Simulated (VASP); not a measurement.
# A series of single points on Cd₂TeSe

System: Cd₂TeSe (P-4m2, 4 atoms in the cell).
Method: Kohn-Sham DFT of a periodic cell, PBE, VASP PAW PBE potentials, recommended, no spin polarisation (VASP 6.6.1).

The 7 runs differ only in the geometry, by an even scaling of the cell at fixed fractional positions. The structure derives from a Materials Project entry.

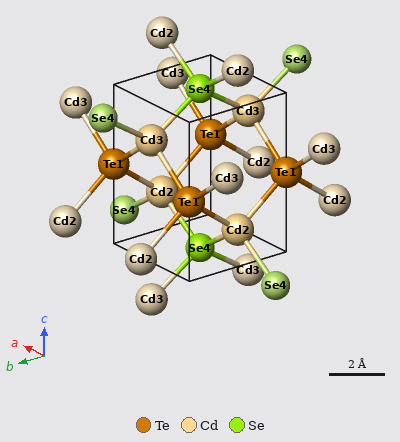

Figure 1. The structure of run 4 (ball-and-stick view of the cell of the calculation, seen at an oblique angle; neighbours outside the cell are drawn fainter; atoms are numbered from 1 in the order of the input).

### INCAR of run 4
```
  PREC = Accurate
  ENCUT = 520
  EDIFF = 1E-7
  ISMEAR = -1
  SIGMA = 0.05
  LREAL = F
  LASPH = T
  NELM = 80
  ALGO = Normal
  ISIF = 2
  LWAVE = F
  LCHARG = F
  GGA = PE
  NBANDS = 26
```

### KPOINTS of run 4
```
Automatic mesh
0
Gamma
  6 6 4
```

### POSCAR of run 4
```
Cd2TeSe
1.0
    4.4998524900      0.0000000000      0.0000000000
    0.0000000000      4.4998524900      0.0000000000
    0.0000000000      0.0000000000      6.3264333400
Te Cd Se
1 2 1
Direct
    0.0000000000      0.0000000000      0.5000000000
    0.0000000000      0.5000000000      0.2323151000
    0.5000000000      0.0000000000      0.7676849000
    0.5000000000      0.5000000000      0.0000000000
```

Command:
```bash
cat potpaw_PBE.64/Te/POTCAR potpaw_PBE.64/Cd/POTCAR potpaw_PBE.64/Se/POTCAR > POTCAR
mpirun -np 1 vasp_std > vasp.out
```

Run 6 has the same physical settings and fractional positions; its lattice vectors (Å) are:
```
   4.559068    0.000000    0.000000
   0.000000    4.559068    0.000000
   0.000000    0.000000    6.409685
```

### Results, with one run withheld

| run | volume per atom (Å³) | free energy per atom, from the lowest run given (meV) | pressure (GPa) | gap on the mesh (eV) |
| --- | --- | --- | --- | --- |
| 1 | 30.104 | 37.58 | 4.56 | 0.59 |
| 2 | 30.744 | 21.81 | 3.35 | 0.54 |
| 3 | 31.385 | 10.61 | 2.27 | 0.50 |
| 4 | 32.025 | 3.48 | 1.31 | 0.45 |
| 5 | 32.666 | 0.00 | 0.45 | 0.41 |
| 6 | 33.306 | ? | ? | ? |
| 7 | 33.947 | 2.47 | −1.01 | 0.32 |

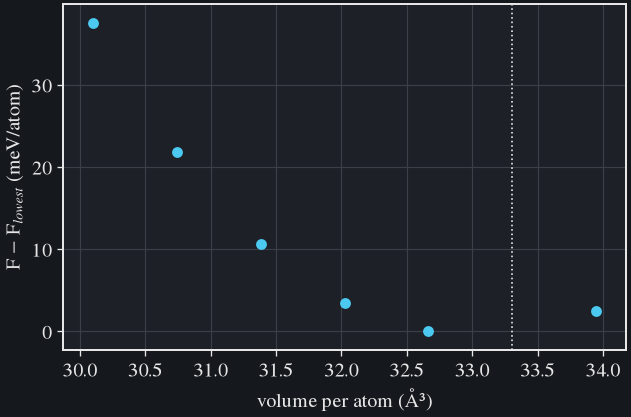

Figure 2. Free energy per atom of the runs given; the dotted line marks run 6.

Fit the runs given and predict run 6.

A cubic polynomial in V^(−2/3) (the Birch–Murnaghan form), fitted to the 6 runs given, misses them by at most 0.01 meV per atom. With x = V^(−2/3) − 0.09969 Å⁻², it reads F = 5.8563 + 5012.3 x + 9.9769e+05 x² + 3.8777e+06 x³ (meV per atom). At run 6 it gives −0.22 meV per atom, and the run itself gives −0.22. The slope of the fit gives a pressure −dF/dV of −0.32 GPa there, and the run prints −0.32 GPa. The fit has its minimum at 33.029 Å³ per atom, where V d²F/dV² gives 39.4 GPa. Cell shape and fractional positions are held, so this is the stiffness under even scaling; the relaxed bulk modulus wasn't computed. The gap on the mesh goes, without turning, from 0.59 eV in run 1 to 0.32 eV in run 7; run 6 has 0.37 eV. These are gaps of this functional on this mesh, which can miss the band edges; they aren't the measured gap.

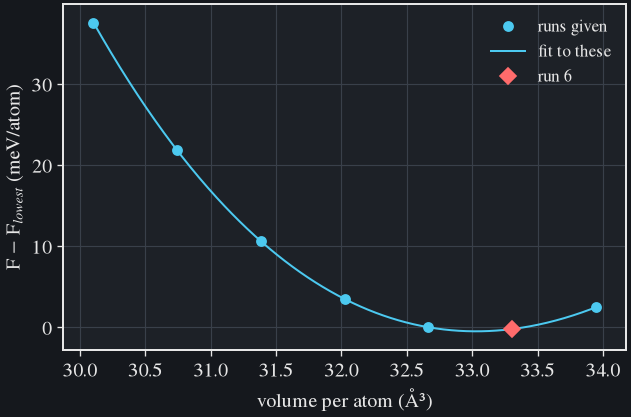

Figure 3. The fit and the withheld run.

### OSZICAR and lines of OUTCAR (run 6)
```
N       E                     dE             d eps       ncg     rms          rms(c)
DAV:   1     0.225568209758E+03    0.22557E+03   -0.16394E+04  1560   0.121E+03
DAV:   2     0.798482798271E+00   -0.22477E+03   -0.21847E+03  1782   0.293E+02
DAV:   3    -0.107659185427E+02   -0.11564E+02   -0.11505E+02  1778   0.659E+01
DAV:   4    -0.108981510623E+02   -0.13223E+00   -0.13212E+00  1986   0.642E+00
DAV:   5    -0.108992123348E+02   -0.10613E-02   -0.10612E-02  1806   0.545E-01    0.716E+00
DAV:   6    -0.102797757316E+02    0.61944E+00   -0.11047E+00  1704   0.956E+00    0.589E+00
DAV:   7    -0.102533649172E+02    0.26411E-01   -0.41038E-01  1704   0.308E+00    0.245E+00
DAV:   8    -0.102534532740E+02   -0.88357E-04   -0.36149E-02  1672   0.178E+00    0.469E-01
DAV:   9    -0.102537188631E+02   -0.26559E-03   -0.66891E-03  1744   0.759E-01    0.147E-01
DAV:  10    -0.102538377476E+02   -0.11888E-03   -0.65780E-04  1616   0.231E-01    0.809E-02
DAV:  11    -0.102539271057E+02   -0.89358E-04   -0.16615E-04  1632   0.695E-02    0.226E-02
DAV:  12    -0.102539236683E+02    0.34374E-05   -0.25694E-05  1714   0.318E-02    0.985E-03
DAV:  13    -0.102539312129E+02   -0.75446E-05   -0.14093E-05  1610   0.255E-02    0.705E-03
DAV:  14    -0.102539310582E+02    0.15472E-06   -0.70669E-07  1818   0.928E-03    0.195E-03
DAV:  15    -0.102539312007E+02   -0.14255E-06   -0.10877E-06  1610   0.503E-03    0.184E-03
DAV:  16    -0.102539312181E+02   -0.17402E-07   -0.51167E-08  1114   0.195E-03
   1 F= -.10253931E+02 E0= -.10253765E+02  d E =-.332327E-03
[... from OUTCAR:]
  free energy    TOTEN  =       -10.25393122 eV
  energy without entropy =      -10.25359889  energy(sigma->0) =      -10.25376505
 E-fermi :   1.4091     XC(G=0):  -8.4189     alpha+bet : -6.5105
  free  energy   TOTEN  =       -10.2539312181 eV
  energy  without entropy=      -10.2535988911  energy(sigma->0) =      -10.25376505
```

Wall time of the runs with 4 atoms in the input: PBE equation of state (6 runs), 67 to 78 s each; PBE single point, 71 s. They ran on one MPI rank of Intel Xeon Platinum 8259CL (Skylake/Cascade Lake). The times give a sense of scale, and aren't a controlled comparison. The hosts were shared with other jobs.
